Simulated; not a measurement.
Mg$_{2}$Sn

```xyz
12
Lattice="6.7691 0.0000 0.0000 0.0000 6.7691 0.0000 0.0000 0.0000 6.7691" Properties=species:S:1:pos:R:3 pbc="T T T"
Sn    0.0000    0.0000    0.0000
Sn    3.3846    3.3846    0.0000
Sn    3.3846    0.0000    3.3846
Sn    0.0000    3.3846    3.3846
Mg    1.6923    1.6923    1.6923
Mg    5.0768    5.0768    1.6923
Mg    5.0768    1.6923    5.0768
Mg    1.6923    5.0768    5.0768
Mg    5.0768    1.6923    1.6923
Mg    1.6923    5.0768    1.6923
Mg    1.6923    1.6923    5.0768
Mg    5.0768    5.0768    5.0768
```

Space group Fm-3m.

All numbers below come from DFT, PAW plane waves, r2SCAN.

What will maps of the electron localisation function show?

Answer. Mg–Sn (2.93 Å): the ELF peaks at about 0.70 in the valence shell of Sn, 1.5 Å from its nucleus, and is about 0.70 at the midpoint.

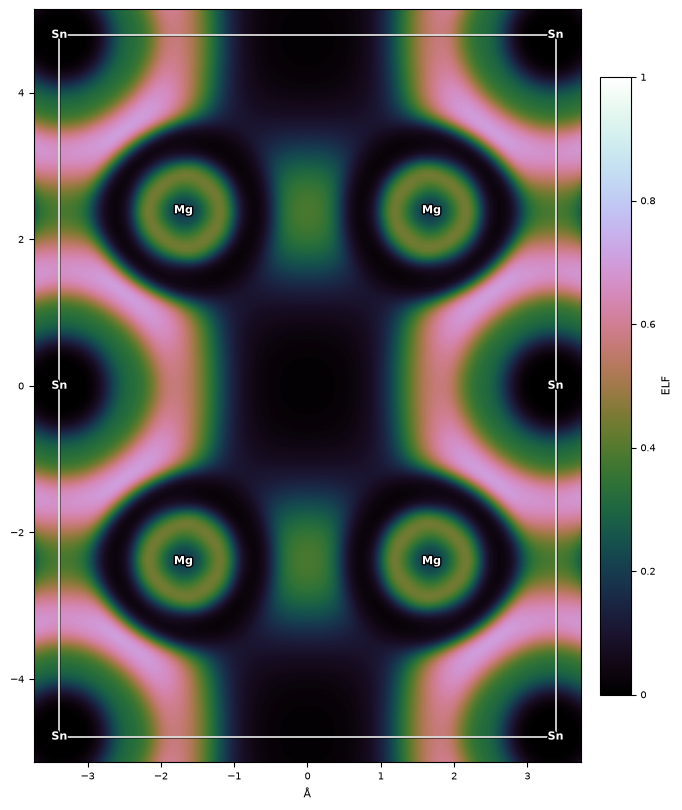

Computed electron localisation function on the (011) plane of the conventional cell. 

In a PAW calculation such maps are meaningful between the atoms, not at the nuclei.

Timing: the run behind this (3 atoms in its input) took 32 s of wall time on one thread (processor not recorded). The program was a development build.
